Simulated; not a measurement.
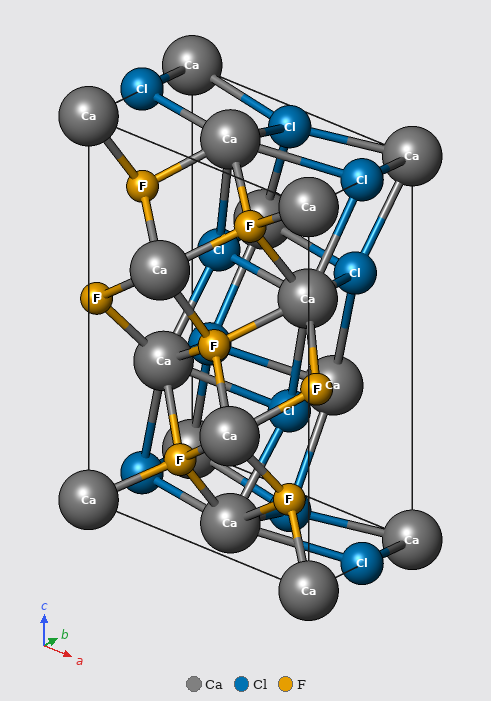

Shown here is a ball-and-stick view of the crystal, taken slightly off an axis. The wireframe shows the unit cell.

Cell dimensions are a = 5.525 Å, b = 6.841 Å, c = 8.736 Å, α = 90.00°, β = 108.43°, γ = 90.00°.

Bonding distances used: Ca–Cl up to 3.61 Å, Ca–F up to 2.84 Å (cut-off distances).

The composition is CaClF.

Q: How is F coordinated?

A: Four Ca in a distorted tetrahedral arrangement at about 2.1 to 2.5 Å.

Q: How do the bonded atoms link up through the crystal?

A: The bonds build a three-dimensional framework.

Q: If the small displacements are ignored, what structure is it?

A: It is a distorted form of a primitive tetragonal structure, space group P4/nmm (No. 129) within 0.45 Å: PbFCl type.

The structure comes from a structure as deposited in the Crystallography Open Database. The cell is a frame of a molecular-dynamics run on it. A calculation with the program used it as input.

At this level of theory the cell isn't at rest (force components up to 1.3 eV/Å), so its distances can differ from those at equilibrium, the more so the softer the solid.
